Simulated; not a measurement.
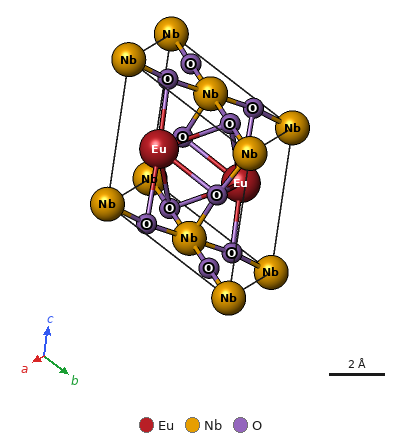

The input geometry (ball-and-stick view of the cell of the calculation, seen slightly off an axis). An atom can appear more than once, as a periodic image.

**Single-point calculation, with input and output: EuNbO3 (part 1 of 2)**

- system: EuNbO3 (I4/mcm, 10 atoms in the cell)
- method: DFT PBE+U, scalar-relativistic, plane waves, PAW, Ueff = 6 eV on Eu f, spin-polarised

The structure derives from an entry of the Crystallography Open Database. Figures and captions count atoms from 1; the log counts them from 0 in places.

Input:
```yaml
crystal:
  lattice:
    - [-2.85289685, 2.85289685, 4.03907466]
    - [2.85289685, -2.85289685, 4.03907466]
    - [2.85289685, 2.85289685, -4.03907466]
  atoms:
    - { symbol: Eu, position: [0.75, 0.25, 0.5], spin: 7.0 }
    - { symbol: Eu, position: [0.25, 0.75, 0.5], spin: 7.0 }
    - { symbol: Nb, position: [0.0, 0.0, 0.0], spin: 1.0 }
    - { symbol: Nb, position: [0.5, 0.5, 0.0], spin: 1.0 }
    - { symbol: O, position: [0.735, 0.235, 0.97] }
    - { symbol: O, position: [0.235, 0.265, 0.5] }
    - { symbol: O, position: [0.265, 0.765, 0.03] }
    - { symbol: O, position: [0.765, 0.735, 0.5] }
    - { symbol: O, position: [0.25, 0.25, 0.0] }
    - { symbol: O, position: [0.75, 0.75, 0.0] }
basis:
  ecutwfc: 420
kpoints:
  mp_grid: { grid: [4, 4, 4] }
hamiltonian:
  xc: pbe
  hubbard: { sites: [{ species: Eu, l: f, u_eff: 6.0 }] }
scf:
  occupations: { method: gaussian, width: 0.1 }
  lower_state_search: "off"
output:
  forces: true
  stress: true
  eigenvalues: true
  populations: true
  hubbard: { sites: [{ species: Eu, l: f }] }
magnetization:
  spin_polarized: true
```

Machine: 8 threads of Arm Neoverse N1, 24 GiB of memory available, shared host.

Command:
```bash
dft run input.yaml --threads 8 --pin off --max-ram 14336MiB --backend cpu --events-out ev --progress --plain --runs-dir out
```

Log:
```
Eu: projections on atomic orbitals take those of the free atom [Kr 4d10] 4f7 5s2 5p6 5d0 6s2, of charge +0.00 (hamiltonian.pseudopotentials.projection_atoms); the dataset's partial waves leave at most 1.0e-3 of an orbital's norm unspanned inside its sphere
Nb: projections on atomic orbitals take those of the free atom [Ar 3d10] 4s2 4p6 4d4 5s1, of charge +0.00 (hamiltonian.pseudopotentials.projection_atoms); the dataset's partial waves leave at most 4.9e-6 of an orbital's norm unspanned inside its sphere
O: projections on atomic orbitals take those of the free atom [He] 2s2 2p4, of charge +0.00 (hamiltonian.pseudopotentials.projection_atoms); the dataset's partial waves leave at most 1.9e-8 of an orbital's norm unspanned inside its sphere
Engine: dft, aarch64-unknown-linux-gnu
Pseudopotentials: kind: paw
Pseudopotential: Eu, paw, valence charge 17, recommended cutoff 420 eV (normal), Eu.paw
Pseudopotential: Nb, paw, valence charge 13, recommended cutoff 420 eV (normal), Nb.paw
Pseudopotential: O, paw, valence charge 6, recommended cutoff 420 eV (normal), O.paw
Functional definition: PBE
  parameter kappa = 0.804
  parameter beta = 0.06672455060314922
  exchange = pbe_x(kappa = kappa, mu = beta*pi^2/3)
  correlation = pbe_c(beta = beta)
Crystal: 10 atoms, lattice volume = 131.496 Å³
Basis set: ecut = 420 eV, 2637 PW (Γ), exchange–correlation on 80×80×80 points (8 copies of the dense FFT grid, shifted against one another)
Bands: 68, of which v1, the nominal top of the filled ones, is band 48 counted from 1 (47 counted from 0)
Symmetry: 16 space group operations
Space group: I4/mcm (ITA 140), of the structure as read, at distance tolerance 5.1e-5 Å
Magnetic group: BNS 140.541 (UNI 1201), of the structure as read, at distance tolerance 5.1e-5 Å
k-points: 13 of 64
Non-local potential: Eu, projectors of the file, l = 0: 3, l = 1: 2, l = 2: 2, l = 3: 3
Non-local potential: Nb, projectors of the file, l = 0: 3, l = 1: 2, l = 2: 2, l = 3: 1
Non-local potential: O, projectors of the file, l = 0: 2, l = 1: 2, l = 2: 1
PAW form: soft (Blöchl's): semilocal exchange-correlation on the pseudo side does not see the compensation charge
PAW one-centre angular grid: Eu, 590 points (default); XC on 64 Gauss nodes
PAW one-centre angular grid: Nb, 590 points (default); XC on 64 Gauss nodes
PAW one-centre angular grid: O, 110 points (default); XC on 64 Gauss nodes
Initial density: superposition of atomic densities (chi_scale 0.1, normalization cell, long waves kept (reshape's long-wave potential 0.01 eV rms))
Starting moments: Σ|m| = 16 μB on 4 of 10 sites
Initial wavefunctions: pseudopotential atomic-orbital guess
Functional: x = pbe(κ = 0.804, μ = 0.2195149727645171), c = pbe(β = 0.06672455060314922)
SCF iter   1: F=—  HF=-30051.228033 eV  |F-HF|=—  |Δ(HF+E_count)|=         —  Δρ=2.48e-1 (↑2.48e-1 ↓2.00e-1)  dr2=9.86e0  dr2_m=5.85e1  M=15.005 μB ∫|m|=15.417 μB  β_m=0.30  ethr=3.10e-3  ⟨swp⟩=5.9  Hψ=6084  notcnv=0  defer=2
preconditioner: auto → Kerker (q_TF=auto, 2.589 Å⁻¹)  [metal: Δε(μ)=0.048 eV  Ē_g=13.725 eV  σ=0.100 eV  W_gap=0.26  n_scr=50 (ndim 8)  ℏωp=28.2 eV  f_vac=0.000  D(μ)=4.83/eV (n_scr^D=26)]
spin=Collinear: Kerker preconditioning applied to the charge; magnetization (m = ρ↑ − ρ↓) channel mixes plain (no charge-response kernel on spin).
SCF iter   2: F=—  HF=-30052.529408 eV  |F-HF|=—  |Δ(HF+E_count)|=    1.30e0  Δρ=1.69e-1 (↑1.69e-1 ↓1.40e-1)  dr2=3.43e0  dr2_m=2.83e1  M=14.657 μB ∫|m|=15.102 μB  β_m=0.30  ethr=3.10e-3  ⟨swp⟩=2.4  Hψ=3284  notcnv=0  defer=221
SCF iter   3: F=—  HF=-30053.390643 eV  |F-HF|=—  |Δ(HF+E_count)|=   8.61e-1  Δρ=1.09e-1 (↑1.09e-1 ↓1.02e-1)  dr2=8.86e-1  dr2_m=1.32e1  M=14.352 μB ∫|m|=14.823 μB  β_m=0.30  ethr=3.10e-3  ⟨swp⟩=2.7  Hψ=2733  notcnv=0  defer=221
SCF iter   4: F=—  HF=-30053.922118 eV  |F-HF|=—  |Δ(HF+E_count)|=   5.31e-1  Δρ=7.59e-2 (↑7.59e-2 ↓7.52e-2)  dr2=8.51e-2  dr2_m=6.87e0  M=14.273 μB ∫|m|=14.708 μB  β_m=0.30  ethr=9.22e-4  ⟨swp⟩=4.0  Hψ=3717  notcnv=0  defer=198
SCF iter   5: F=—  HF=-30054.276422 eV  |F-HF|=—  |Δ(HF+E_count)|=   3.54e-1  Δρ=5.42e-2 (↑5.21e-2 ↓5.42e-2)  dr2=3.55e-2  dr2_m=3.39e0  M=14.175 μB ∫|m|=14.577 μB  β_m=0.30  ethr=8.86e-5  ⟨swp⟩=2.6  Hψ=2888  notcnv=0  defer=192
SCF iter   6: F=—  HF=-30054.474298 eV  |F-HF|=—  |Δ(HF+E_count)|=   1.98e-1  Δρ=3.84e-2 (↑3.61e-2 ↓3.84e-2)  dr2=1.22e-2  dr2_m=1.67e0  M=14.134 μB ∫|m|=14.495 μB  β_m=0.30  ethr=3.70e-5  ⟨swp⟩=2.5  Hψ=3152  notcnv=0  defer=192
SCF iter   7: F=—  HF=-30054.564162 eV  |F-HF|=—  |Δ(HF+E_count)|=   8.99e-2  Δρ=2.73e-2 (↑2.73e-2 ↓2.69e-2)  dr2=1.50e-3  dr2_m=8.86e-1  M=14.124 μB ∫|m|=14.448 μB  β_m=0.30  ethr=1.27e-5  ⟨swp⟩=2.4  Hψ=2581  notcnv=0  defer=192
Mixer restart at iter 7: flushing history
spin-set hold released at iteration 7 (site moments contracting): the magnetisation degrees of freedom join the quasi-Newton model from the next iteration; the mixer history was flushed
SCF iter   8: F=—  HF=-30054.613420 eV  |F-HF|=—  |Δ(HF+E_count)|=   4.93e-2  Δρ=1.95e-2 (↑1.95e-2 ↓1.90e-2)  dr2=9.62e-4  dr2_m=4.46e-1  M=14.115 μB ∫|m|=14.409 μB  β_m=0.65  ethr=1.57e-6  ⟨swp⟩=2.0  Hψ=3064  notcnv=0  defer=192
SCF iter   9: F=—  HF=-30054.666716 eV  |F-HF|=—  |Δ(HF+E_count)|=   5.33e-2  Δρ=8.56e-4 (↑8.50e-4 ↓8.56e-4)  dr2=1.95e-4  dr2_m=8.49e-4  M=14.037 μB ∫|m|=14.250 μB  β_m=0.77  ethr=1.00e-6  ⟨swp⟩=3.0  Hψ=3807  notcnv=0  defer=192
SCF iter  10: F=—  HF=-30054.667483 eV  |F-HF|=—  |Δ(HF+E_count)|=   7.67e-4  Δρ=5.76e-4 (↑5.76e-4 ↓5.05e-4)  dr2=8.69e-5  dr2_m=3.23e-4  M=14.015 μB ∫|m|=14.217 μB  β_m=0.88  ethr=2.03e-7  ⟨swp⟩=2.0  Hψ=2833  notcnv=0  defer=192
SCF iter  11: F=—  HF=-30054.667878 eV  |F-HF|=—  |Δ(HF+E_count)|=   3.95e-4  Δρ=3.27e-4 (↑3.27e-4 ↓2.96e-4)  dr2=9.92e-5  dr2_m=9.43e-5  M=13.997 μB ∫|m|=14.193 μB  β_m=0.85  ethr=9.05e-8  ⟨swp⟩=2.0  Hψ=2969  notcnv=0  defer=192
SCF iter  12: F=—  HF=-30054.667941 eV  |F-HF|=—  |Δ(HF+E_count)|=   6.29e-5  Δρ=1.71e-4 (↑1.60e-4 ↓1.71e-4)  dr2=2.04e-5  dr2_m=2.90e-5  M=13.986 μB ∫|m|=14.194 μB  β_m=0.91  ethr=9.05e-8  ⟨swp⟩=2.0  Hψ=2731  notcnv=0  defer=192
SCF iter  13: F=—  HF=-30054.667976 eV  |F-HF|=—  |Δ(HF+E_count)|=   3.50e-5  Δρ=5.59e-5 (↑5.59e-5 ↓4.23e-5)  dr2=2.69e-6  dr2_m=2.35e-6  M=13.977 μB ∫|m|=14.197 μB  β_m=0.80  ethr=2.13e-8  ⟨swp⟩=2.0  Hψ=2833  notcnv=0  defer=192
SCF iter  14: F=—  HF=-30054.667979 eV  |F-HF|=—  |Δ(HF+E_count)|=   2.83e-6  Δρ=7.41e-6 (↑7.41e-6 ↓7.22e-6)  dr2=6.24e-8  dr2_m=5.19e-8  M=13.974 μB ∫|m|=14.198 μB  β_m=0.90  ethr=1.04e-10  ⟨swp⟩=13.0  Hψ=10771  notcnv=0
SCF iter  15: F=-30054.667979 eV  HF=-30054.667979 eV  |F-HF|=6.40e-10  |Δ(HF+E_count)|=   3.54e-8  Δρ=5.91e-7 (↑5.77e-7 ↓5.91e-7)  dr2=1.65e-9  dr2_m=1.98e-10  M=13.973 μB ∫|m|=14.199 μB  ethr=6.50e-11  ⟨swp⟩=4.9  Hψ=5868  notcnv=0
SCF 1 converged in 15 iterations: F = -30054.667979 eV  dr2 = 1.65e-9
  greatest PAW one-centre occupation: 1.000 electrons in one spin orbital (limit 2), on the Eu atom at site 1 (counted from 0), in its partial waves of l = 0
```

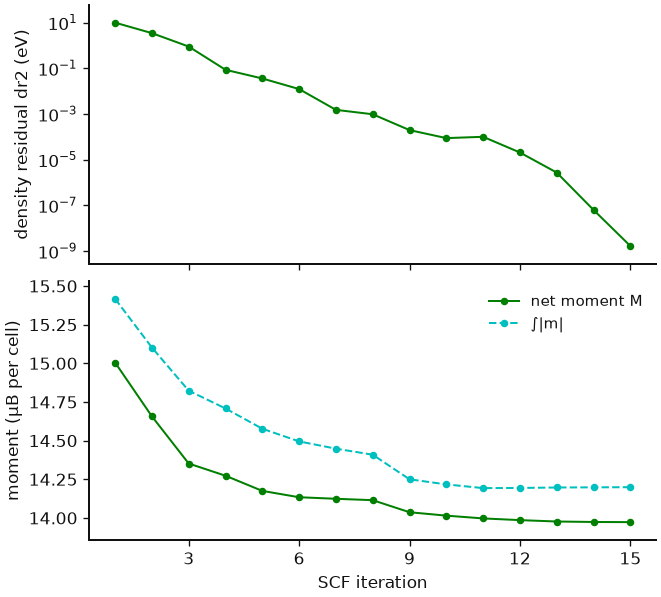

Convergence of the self-consistent field: density residual dr2 and magnetic moment against the SCF iteration. The residual falls almost steadily, with no more than small rises. The net moment goes from 15.0 to 14.0 μB per cell.

```
SCF converged after 15 iterations
Magnetization: 13.9730 μB (54.9865 up, 41.0135 down)
Absolute magnetization: 14.1990 μB (∫|ρ↑−ρ↓|, with the PAW one-centre terms)
Spin contamination: 0.0784 ħ² per cell (⟨S²⟩ above its minimum at these occupations)
Per-site moments (μB) at R_I (Å): [(6.847027522668707, 1.1427329787768101), (6.847027522668709, 1.1427329787768101), (-0.006407212218533597, 0.833059148625), (-0.006407212218534298, 0.8330591486249999), (-0.01524776440082342, 0.8336338689422675), (-0.0152477644008233, 0.8336338689422678), (-0.015247764400823314, 0.8336338689422675), (-0.01524776440082371, 0.8336338689422678), (-0.015161908395441194, 0.833059148625), (-0.015161908395440961, 0.8330591486249999)]
Free energy (F): -30054.667979 eV
Harris-Foulkes:  -30054.667979 eV  (|F-HF|=6.40e-10)
Internal energy: -30054.655294 eV  (E = F + TS)
E sigma→0 (E₀):  -30054.661637 eV
Entropy (-TS):   -0.012684 eV (-1.268 meV/atom)
Fermi energy:    14.979938 eV
--- Per-component energies (eV) ---
  E_band       = -66.328333
  E_kinetic    = 2545.035047
  E_local      = -6590.954990  (includes V_loc(G=0)·N_el)
  E_nonlocal   = 1488.975946
  E_hartree    = 2408.975831
  E_xc         = -1150.368656
  E_vxc        = -1399.594159  (∫ρ·V_xc dr)
  E_hubbard    = 0.203832  (on-site DFT+U / exact-exchange correction)
  E_vhub       = -41.606794  (the Hubbard potential's part of the band-sum identity)
  E_paw        = -19880.242080  (= ΣΔE_a)
  E_vpaw       = -886.149756  (= ΣTr[D̂ρ^β])
  E_aug_tail   = 0.014732  (compensation charges beyond the density's cutoff)
  E_ewald      = -8876.294957
  E_smearing   = -0.012684  (= −TS)
  E_closure    = -0.000000  (closes the sum)
  Σ components = -30054.667979   (vs F -30054.667979, Δ=0.00e0)
--- Forces (eV/Å), atoms counted from 1 ---
  atom   1  Eu     0.00000000     0.00000000     0.00000000
  atom   2  Eu     0.00000000     0.00000000    -0.00000000
  atom   3  Nb     0.00000000    -0.00000000     0.00000000
  atom   4  Nb     0.00000000     0.00000000     0.00000000
  atom   5  O     -0.03905965    -0.03905965    -0.00000000
  atom   6  O      0.03905965    -0.03905965     0.00000000
  atom   7  O      0.03905965     0.03905965     0.00000000
  atom   8  O     -0.03905965     0.03905965    -0.00000000
  atom   9  O     -0.00000000    -0.00000000    -0.00000000
  atom  10  O     -0.00000000     0.00000000     0.00000000
  max |Σ_I F_I| component: 7.45e-18 eV/Å
--- Stress (GPa, compression-positive) ---
        3.313487       0.000000       0.000000
        0.000000       3.313487      -0.000000
        0.000000       0.000000       3.507597
  P = ⅓ Tr σ = 3.3782 GPa (33.782 kbar)
--- Band table (eV; the first three rows and the last of 26) ---
```

Run time: the PBE+U single point behind this (10 atoms in its input) needed 9.3 s on 8 threads of Arm Neoverse N1. The machine was shared, so the time is rough. The program was a development build.
